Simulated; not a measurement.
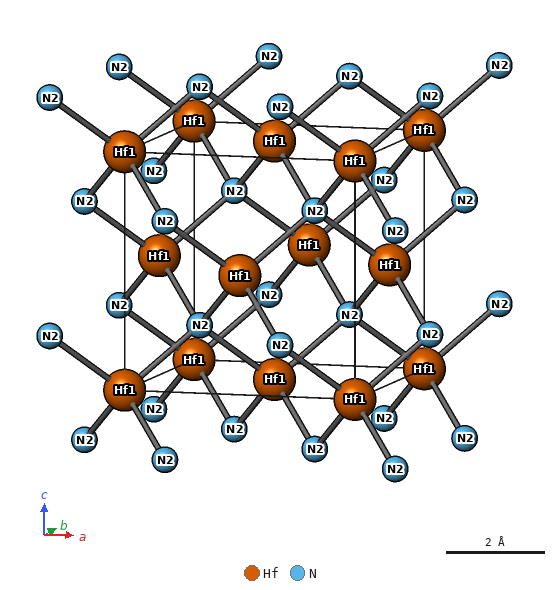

The starting point is a symmetric starting cell of HfN. The picture is a ball-and-stick view of the conventional cell (4 times the calculation's cell), seen slightly off an axis. Lengths and directions refer to the drawn axes.

These are results of an electronic-structure code, DFT PBE, scalar-relativistic, plane waves, PAW, not measurements. Set-up: plane-wave cutoff 420 eV; k-point mesh 14 × 14 × 14; occupations gaussian; smearing width 0.1 eV; no spin polarisation.

The variant: All lengths are scaled by +3.6 % (volume +11.3 %), the atoms keeping their fractional coordinates. No relaxation follows. The starting cell wasn't computed here and needn't be at equilibrium, so the pressure needn't be due to the change alone.

The input:
```yaml
crystal:
  lattice:
    - [0.0, 2.5443002619, 2.5443002619]
    - [2.5443002619, 0.0, 2.5443002619]
    - [2.5443002619, 2.5443002619, 0.0]
  atoms:
    - { symbol: Hf, position: [0.0, 0.0, 0.0] }
    - { symbol: "N", position: [0.75, 0.75, 0.75] }
basis:
  ecutwfc: 420
kpoints:
  mp_grid: { grid: [14, 14, 14] }
hamiltonian:
  xc: pbe
scf:
  occupations: { method: gaussian, width: 0.1 }
output:
  forces: true
  stress: true
  eigenvalues: true
```

Launched with:
```bash
dft run input.yaml --threads 1 --pin off --max-ram 1331MiB --backend cpu --events-out ev --progress --plain --runs-dir out
```

Predict the response.

Answer. The pressure is −15.9 GPa (not all of it need come from the change, since the unchanged cell can be under pressure at this level too). All forces vanish by symmetry. Some distances before and after: Hf–N 2.126 → 2.203 Å. The space group stays F-43m (No. 216).

Drawn alike, the variant:

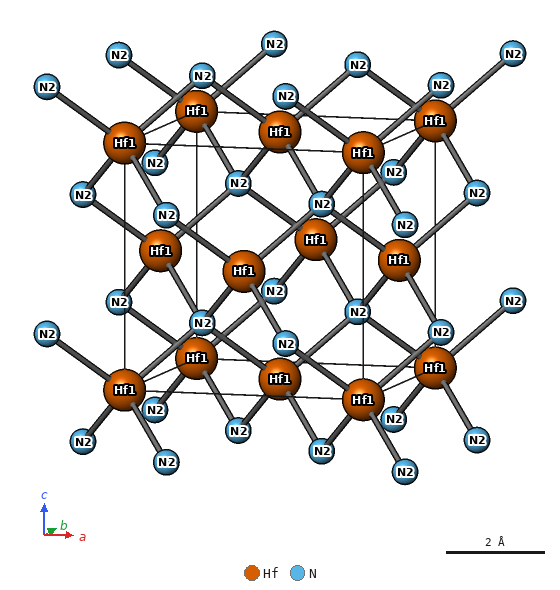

The PBE single point behind this (2 atoms in its input) took 14 s of wall time on one thread (processor not recorded). The program was a development build.
